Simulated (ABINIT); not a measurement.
ZrS: single-point calculation

The run: single-point calculation of ZrS (2 atoms in the cell). Method and program: Kohn-Sham DFT of a periodic cell, LDA, PseudoDojo NC SR LDA v0.4.1 standard, no spin polarisation (ABINIT 10.8.3).

The structure derives from an entry of the Crystallography Open Database.

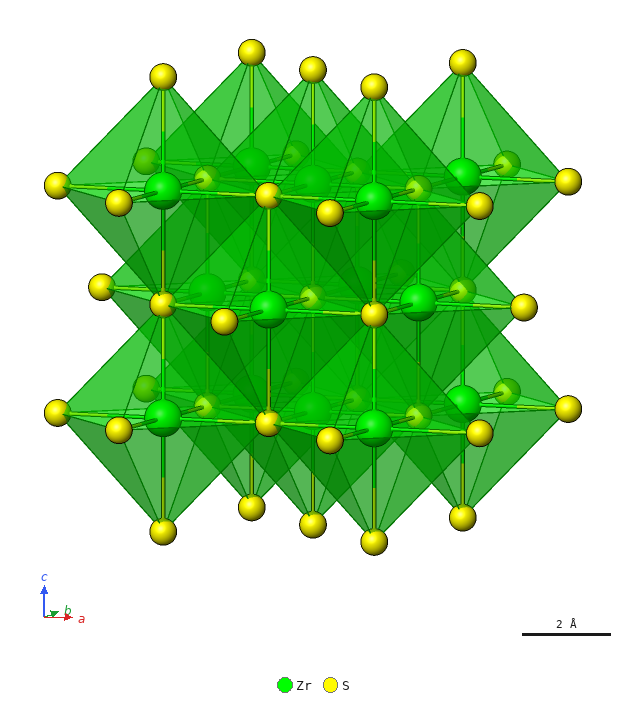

Fig. 1: The input geometry (polyhedral view of the cell 4 times as large as that of the calculation, set on its symmetry axes, seen slightly off an axis; polyhedra are completed across the faces of the cell). An atom can appear more than once, as a periodic image.

**Key numbers**

```csv
quantity,value
outcome,converged
space group (tolerance 0.01 Å),Fm-3m (225)
electrons treated,18
free energy,−1683.1929 eV
Fermi energy,11.316 eV
gap on the k-point mesh,none (metallic)
pressure,−10.18 GPa
largest force (length of the vector),under 0.001 eV/Å
hardware,"4 threads of Intel Xeon (Emerald Rapids), 64 GiB of memory available, shared host"
wall time,5.3 s (CPU time 20 s)
peak memory,0.24 GiB
```

**Remarks**

Points of doubt noted for this run: cutoff too low for stress. The cell is under a tension of 10.2 GPa at this level, so it is not at its volume of zero pressure.

**The input**
```
pp_dirpath "./"
pseudos "Zr.upf, S.upf"

acell 7.0152503259 7.0152503259 7.0152503259
rprim
     0.0000000000     0.7071067812     0.7071067812
     0.7071067812     0.0000000000     0.7071067812
     0.7071067812     0.7071067812     0.0000000000
ntypat 2
znucl 40 16
natom 2
typat 1 2
xred
     0.0000000000     0.0000000000     0.0000000000
     0.5000000000     0.5000000000     0.5000000000

ecut 707.496042 eV

kptopt 1
ngkpt 7 7 7
nshiftk 1
shiftk 0.0 0.0 0.0

ixc 7

nband 13
occopt 3
tsmear 0.05 eV

nstep 100
tolvrs 1.0e-10

iomode 3
prtwf 0
prtden 0
prteig 0
prtebands 0
```

Run as:
```bash
mpirun --bind-to none -np 4 abinit run.abi > log 2>&1
```

**Output**
```
.Version 10.8.3 of ABINIT
 Symmetries : space group Fm -3 m (#225); Bravais cF (face-center cubic)
================================================================================
 Values of the parameters that define the memory need of the present run
     intxc =       0    ionmov =       0      iscf =       7    lmnmax =       6
     lnmax =       6     mgfft =      36  mpssoang =       3    mqgrid =    3001
     natom =       2  nloc_mem =       1    nspden =       1   nspinor =       1
    nsppol =       1      nsym =      48    n1xccc =    2501    ntypat =       2
    occopt =       3   xclevel =       1
       mpw =        1564          nfft =       46656          nkpt =          20
================================================================================
================================================================================

--------------------------------------------------------------------------------
------------- Echo of variables that govern the present computation ------------
--------------------------------------------------------------------------------
 -outvars: echo values of preprocessed input variables --------
            acell      7.0152503259E+00  7.0152503259E+00  7.0152503259E+00 Bohr
              amu      9.12240000E+01  3.20660000E+01
             ecut      2.60000000E+01 Hartree
              ixc           7
         kptrlatt        7    0    0      0    7    0      0    0    7
          kptrlen      4.91067523E+01
            natom           2
            nband          13
            ngfft          36      36      36
             nkpt          20
            nstep         100
             nsym          48
           ntypat           2
           occopt           3
           prtden           0
        prtebands           0
           prteig           0
            prtwf           0
            rprim      0.0000000000E+00  7.0710678120E-01  7.0710678120E-01
                       7.0710678120E-01  0.0000000000E+00  7.0710678120E-01
                       7.0710678120E-01  7.0710678120E-01  0.0000000000E+00
          spgroup         225
           tolvrs      1.00000000E-10
           tsmear      1.83746611E-03 Hartree
            typat      1  2
           xangst      0.0000000000E+00  0.0000000000E+00  0.0000000000E+00
                       2.6249999983E+00  2.6249999983E+00  2.6249999983E+00
            xcart      0.0000000000E+00  0.0000000000E+00  0.0000000000E+00
                       4.9605310773E+00  4.9605310773E+00  4.9605310773E+00
             xred      0.0000000000E+00  0.0000000000E+00  0.0000000000E+00
                       5.0000000000E-01  5.0000000000E-01  5.0000000000E-01
            znucl       40.00000   16.00000

================================================================================

 chkinp: Checking input parameters for consistency.

================================================================================
== DATASET  1 ==================================================================

--- !DatasetInfo
iteration_state: {dtset: 1, }
dimensions: {natom: 2, nkpt: 20, mband: 13, nsppol: 1, nspinor: 1, nspden: 1, mpw: 1564, }
cutoff_energies: {ecut:  26.0, pawecutdg:  -1.0, }
electrons: {nelect:   1.80000000E+01, charge:   0.00000000E+00, occopt:   3.00000000E+00, tsmear:   1.83746611E-03, }
meta: {optdriver: 0, ionmov: 0, optcell: 0, iscf: 7, paral_kgb: 0, }
...

 Exchange-correlation functional for the present dataset will be:
  LDA: Perdew-Wang 92 LSD fit to Ceperley-Alder data - ixc=7
  J.P.Perdew and Y.Wang, PRB 45, 13244 (1992)

 Real(R)+Recip(G) space primitive vectors, cartesian coordinates (Bohr,Bohr^-1):
 R(1)=  0.0000000  4.9605311  4.9605311  G(1)= -0.1007957  0.1007957  0.1007957
 R(2)=  4.9605311  0.0000000  4.9605311  G(2)=  0.1007957 -0.1007957  0.1007957
 R(3)=  4.9605311  4.9605311  0.0000000  G(3)=  0.1007957  0.1007957 -0.1007957
 Unit cell volume ucvol=  2.4412627E+02 bohr^3
 Angles (23,13,12)=  6.00000000E+01  6.00000000E+01  6.00000000E+01 degrees

 getcut: wavevector=  0.0000  0.0000  0.0000  ngfft=  36  36  36
         ecut(hartree)=     26.000   => boxcut(ratio)=   2.23567

 getcut : COMMENT -
  Note that boxcut > 2.2 ; recall that boxcut=Gcut(box)/Gcut(sphere) = 2
  is sufficient for exact treatment of convolution.
  Such a large boxcut is a waste : you could raise ecut
  e.g. ecut=   32.488407 Hartrees makes boxcut=2

--- Pseudopotential description ------------------------------------------------
- pspini: atom type   1  psp file is ./Zr.upf
12 -1012 2 -1 1584                            pspcod,pspxc,lmax,lloc,mmax
     nproj     2     2     2

- pspini: atom type   2  psp file is ./S.upf
12 -1012 2 -1 1132                            pspcod,pspxc,lmax,lloc,mmax
     nproj     2     2     2

   4.95389241E+02                                ecore*ucvol(ha*bohr**3)
--------------------------------------------------------------------------------

================================================================================

--- !BeginCycle
iteration_state: {dtset: 1, }
solver: {iscf: 7, nstep: 100, nline: 4, wfoptalg: 0, }
tolerances: {tolvrs: 1.00E-10, }
...

     iter   Etot(hartree)      deltaE(h)  residm     vres2
 ETOT  1  -61.823155668061    -6.182E+01 8.416E-02 6.899E+01
 ETOT  2  -61.848528413765    -2.537E-02 4.884E-02 4.038E+01
 ETOT  3  -61.856190762813    -7.662E-03 1.358E-03 2.170E-02
 ETOT  4  -61.856199523787    -8.761E-06 4.847E-04 4.447E-04
 ETOT  5  -61.856199631566    -1.078E-07 7.017E-04 8.056E-05
 ETOT  6  -61.856199646714    -1.515E-08 2.005E-04 2.804E-08
 ETOT  7  -61.856199646772    -5.857E-11 4.374E-04 6.142E-09
 ETOT  8  -61.856199646776    -3.496E-12 8.865E-05 1.736E-10
 ETOT  9  -61.856199646776    -1.208E-13 2.130E-04 7.525E-12

 At SCF step    9       vres2   =  7.52E-12 < tolvrs=  1.00E-10 =>converged.

 Cartesian components of stress tensor (hartree/bohr^3)
  sigma(1 1)=  3.45913654E-04  sigma(3 2)=  0.00000000E+00
  sigma(2 2)=  3.45913654E-04  sigma(3 1)=  0.00000000E+00
  sigma(3 3)=  3.45913654E-04  sigma(2 1)=  0.00000000E+00

--- !ResultsGS
iteration_state: {dtset: 1, }
comment   : Summary of ground state results
lattice_vectors:
- [  0.0000000,   4.9605311,   4.9605311, ]
- [  4.9605311,   0.0000000,   4.9605311, ]
- [  4.9605311,   4.9605311,   0.0000000, ]
lattice_lengths: [   7.01525,    7.01525,    7.01525, ]
lattice_angles: [ 60.000,  60.000,  60.000, ] # degrees, (23, 13, 12)
lattice_volume:   2.4412627E+02
convergence: {deltae: -1.208E-13, res2:  7.525E-12, residm:  2.130E-04, diffor: null, }
etotal    :  -6.18561996E+01
entropy   :   0.00000000E+00
fermie    :   4.15845654E-01
cartesian_stress_tensor: # hartree/bohr^3
- [  3.45913654E-04,   0.00000000E+00,   0.00000000E+00, ]
- [  0.00000000E+00,   3.45913654E-04,   0.00000000E+00, ]
- [  0.00000000E+00,   0.00000000E+00,   3.45913654E-04, ]
pressure_GPa:  -1.0177E+01
xred      :
- [  0.0000E+00,   0.0000E+00,   0.0000E+00, Zr]
- [  5.0000E-01,   5.0000E-01,   5.0000E-01,  S]
cartesian_forces: # hartree/bohr
- [ -0.00000000E+00,  -0.00000000E+00,  -0.00000000E+00, ]
- [ -0.00000000E+00,  -0.00000000E+00,  -0.00000000E+00, ]
force_length_stats: {min:   0.00000000E+00, max:   0.00000000E+00, mean:   0.00000000E+00, }
...

 Integrated electronic density in atomic spheres:
 ------------------------------------------------
 Atom  Sphere_radius  Integrated_density
    1        2.00000          8.42974100
    2        2.00000          4.03125717
================================================================================

 ----iterations are completed or convergence reached----

 Mean square residual over all n,k,spin=   88.620E-08; max=  21.296E-05
 reduced coordinates (array xred) for    2 atoms
       0.000000000000      0.000000000000      0.000000000000
       0.500000000000      0.500000000000      0.500000000000
 rms dE/dt=  0.0000E+00; max dE/dt=  0.0000E+00; dE/dt below (all hartree)
    1       0.000000000000      0.000000000000      0.000000000000
    2       0.000000000000      0.000000000000      0.000000000000

 cartesian coordinates (angstrom) at end:
    1      0.00000000000000     0.00000000000000     0.00000000000000
    2      2.62499999828095     2.62499999828095     2.62499999828095

 cartesian forces (hartree/bohr) at end:
    1     -0.00000000000000    -0.00000000000000    -0.00000000000000
    2     -0.00000000000000    -0.00000000000000    -0.00000000000000
 frms,max,avg= 0.0000000E+00 0.0000000E+00   0.000E+00  0.000E+00  0.000E+00 h/b

 cartesian forces (eV/Angstrom) at end:
    1     -0.00000000000000    -0.00000000000000    -0.00000000000000
    2     -0.00000000000000    -0.00000000000000    -0.00000000000000
 frms,max,avg= 0.0000000E+00 0.0000000E+00   0.000E+00  0.000E+00  0.000E+00 e/A
 length scales=  7.015250325900  7.015250325900  7.015250325900 bohr
              =  3.712310598728  3.712310598728  3.712310598728 angstroms
 Fermi (or HOMO) energy (hartree) =   0.41585   Average Vxc (hartree)=  -0.43283
 Eigenvalues (hartree) for nkpt=  20  k points:
 kpt#   1, nband= 13, wtk=  0.00292, kpt=  0.0000  0.0000  0.0000 (reduced coord)
  -1.41710   -0.60852   -0.60852   -0.60852   -0.16211    0.28942    0.28942    0.28942
   0.36632    0.36632    0.36632    0.39056    0.39056
      occupation numbers for kpt#   1
   2.00000    2.00000    2.00000    2.00000    2.00000    2.00000    2.00000    2.00000
   2.00000    2.00000    2.00000    2.00000    2.00000
 prteigrs : prtvol=0 or 1, do not print more k-points.

--- !EnergyTerms
iteration_state     : {dtset: 1, }
comment             : Components of total free energy in Hartree
kinetic             :  1.84477303452350E+01
hartree             :  7.81623302603072E+00
xc                  : -1.32400927523538E+01
Ewald energy        : -4.95005823701622E+01
psp_core            :  2.02923362654095E+00
local_psp           : -3.41260619425448E+01
non_local_psp       :  6.71779759142061E+00
internal            : -6.18557424758335E+01
'-kT*entropy'       : -4.57170942277574E-04
total_energy        : -6.18561996467757E+01
total_energy_eV     : -1.68319294029693E+03
band_energy         : -4.78761409935155E+00
...

 Cartesian components of stress tensor (hartree/bohr^3)
  sigma(1 1)=  3.45913654E-04  sigma(3 2)=  0.00000000E+00
  sigma(2 2)=  3.45913654E-04  sigma(3 1)=  0.00000000E+00
  sigma(3 3)=  3.45913654E-04  sigma(2 1)=  0.00000000E+00

-Cartesian components of stress tensor (GPa)         [Pressure= -1.0177E+01 GPa]
- sigma(1 1)=  1.01771311E+01  sigma(3 2)=  0.00000000E+00
- sigma(2 2)=  1.01771311E+01  sigma(3 1)=  0.00000000E+00
- sigma(3 3)=  1.01771311E+01  sigma(2 1)=  0.00000000E+00

== END DATASET(S) ==============================================================
================================================================================

 -outvars: echo values of variables after computation  --------
            acell      7.0152503259E+00  7.0152503259E+00  7.0152503259E+00 Bohr
           etotal     -6.1856199647E+01
            fcart     -0.0000000000E+00 -0.0000000000E+00 -0.0000000000E+00
                      -0.0000000000E+00 -0.0000000000E+00 -0.0000000000E+00
            rprim      0.0000000000E+00  7.0710678120E-01  7.0710678120E-01
                       7.0710678120E-01  0.0000000000E+00  7.0710678120E-01
                       7.0710678120E-01  7.0710678120E-01  0.0000000000E+00
           strten      3.4591365413E-04  3.4591365413E-04  3.4591365413E-04
                       0.0000000000E+00  0.0000000000E+00  0.0000000000E+00
           xangst      0.0000000000E+00  0.0000000000E+00  0.0000000000E+00
                       2.6249999983E+00  2.6249999983E+00  2.6249999983E+00
             xred      0.0000000000E+00  0.0000000000E+00  0.0000000000E+00
                       5.0000000000E-01  5.0000000000E-01  5.0000000000E-01
 Calculation completed.
```
